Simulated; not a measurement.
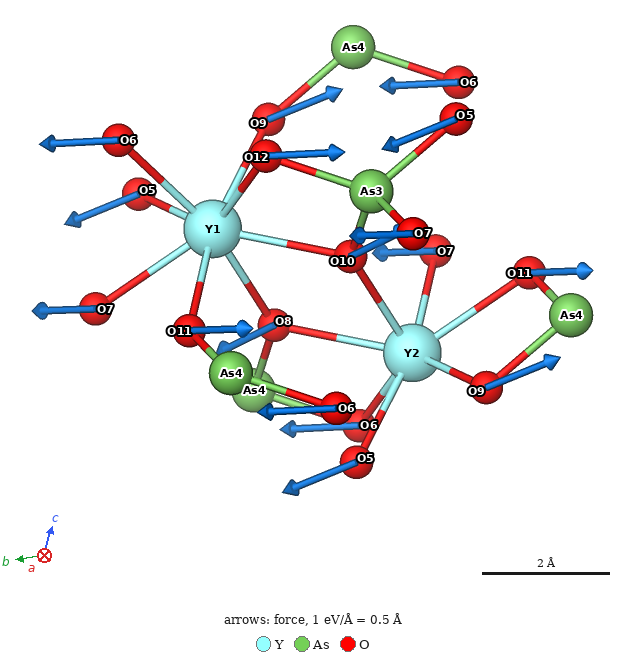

Starting geometry of solid YAsO₄ (set up in I4_1/amd) with the computed forces as blue arrows. A ball-and-stick model of the atoms within 4.2 Å of the atom that moves most (axes of the cell of the calculation), seen from a free direction.

The start is a measured structure.

These are results of DFT, PAW plane waves, r2SCAN, not measurements. Settings: plane-wave cutoff 500 eV; k-point mesh 5 × 5 × 5; occupations cold; smearing width 0.0289 eV; no spin polarisation; cell and atoms relaxed; force threshold 0.03 eV/Å; at most 80 steps.

> Is this structure relaxed? If not, where do the atoms go?

It isn't relaxed: the largest force vector, on O atoms, is 2.84 eV/Å. The atoms end up moving mostly along the starting forces (cosine between the two patterns 0.90). The largest moves relative to the cell, 0.16 Å, are those of 8 atoms (O5, O6, O7, O8 and others). O10 goes roughly along [−2 −3 0]. Y and As stay in place. The drawn cell changes as follows: a = b = c 5.852 → 5.907 Å (+0.9 %), α 107.0° → 106.5°, β 107.0° → 106.5°, γ 114.5° → 115.6°; the volume changes by +2.5 %. Some distances before and after: Y1–O10 2.266 → 2.420 Å, As3–O10 1.758 → 1.687 Å, Y1–O11 2.278 → 2.302 Å. Bond angles that change, for instance: O5–As3–O7 88.4° → 98.9°, Y2–O12–As3 142.3° → 151.4°, O5–As3–O10 120.9° → 115.0°. The space group stays I4_1/amd (No. 141). The energy falls by 141 meV per atom in 5 accepted moves (6 points after the start). The largest force component goes from 2.8 to 0.0081 eV/Å. Pressure: 1.70 GPa at the start and 0.00 GPa at the end. The SCF was repeated once at an unchanged geometry on a basis and grid sized afresh for the cell, which shifted the energy by 0.2 meV per atom at most.

The run behind this (12 atoms in its input) took 4.1 min (wall time) on 2 threads (processor not recorded). Command: `dft run input.yaml --threads 2 --pin off --max-ram 3584MiB --backend cpu --events-out ev --progress --plain --runs-dir out`. The program was a development build.
